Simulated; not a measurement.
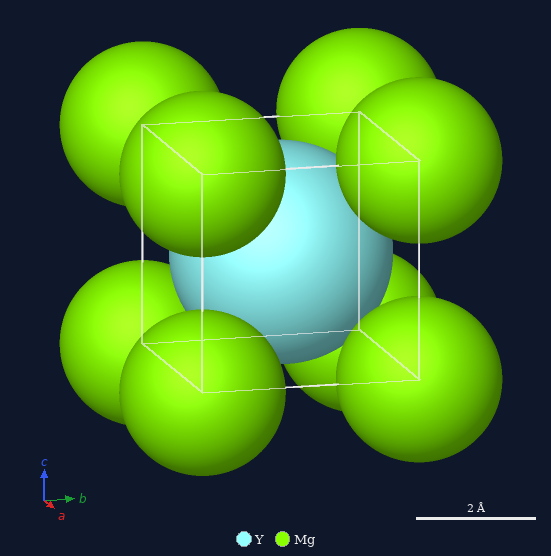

View slightly off an axis, drawn as a space-filling model. The conventional unit cell is outlined; an atom on or near a face, edge or corner is repeated at each equivalent position.

YMg, caesium chloride (CsCl, B2) type, space group Pm-3m (No. 221), a = 3.803 Å, b = 3.803 Å, c = 3.803 Å, α = 90.00°, β = 90.00°, γ = 90.00°. The structure was taken from a structure as deposited in the Crystallography Open Database. Earlier steps of the study may have refined or changed the cell and positions. It was run through an electronic-structure code as a DFT input.

This one geometry was computed with an electronic-structure code (DFT, plane waves, PAW) at four levels of theory: r2SCAN, PBE with spin-orbit coupling, PBE and LDA.

Which level gives the highest pressure at this volume, and what does that say about its equilibrium volume?

Highest: r2SCAN (0.4 GPa), PBE with spin-orbit coupling (0.0 GPa) and PBE (0.0 GPa), which points to the largest equilibrium volume. Lowest, with the smallest volume: LDA (-3.2 GPa). Levels within 0.5 GPa of each other can't be told apart.

How does the band gap change with the level of theory?

All levels give a metal.

Collect the results in a table.

| level | cutoff (eV) | k-mesh of the run's cell | gap (eV) | pressure (GPa) |
| --- | --- | --- | --- | --- |
| r2SCAN | 500 | 12×12×12 | metal | 0.4 |
| PBE with spin-orbit coupling | 420 | 12×12×12 | metal | 0.0 |
| PBE | 420 | 12×12×12 | metal | 0.0 |
| LDA | 420 | 12×12×12 | metal | -3.2 |

Gaps are taken on the k-mesh, the band path or extra points of each run.

Wall-clock times with 2 atoms in the input: PBE single point, 18 s; LDA single point, 20 s; r2SCAN single point, 35 s; PBE single point with spin-orbit coupling, 45 s. They ran on one thread of Arm Neoverse V1. Launch command: `dft run input.yaml --threads 1 --pin off --max-ram 2560MiB --backend cpu --events-out ev --progress --plain --runs-dir out`. This isn't a like-for-like benchmark. The hosts were shared, and the program was a development build.
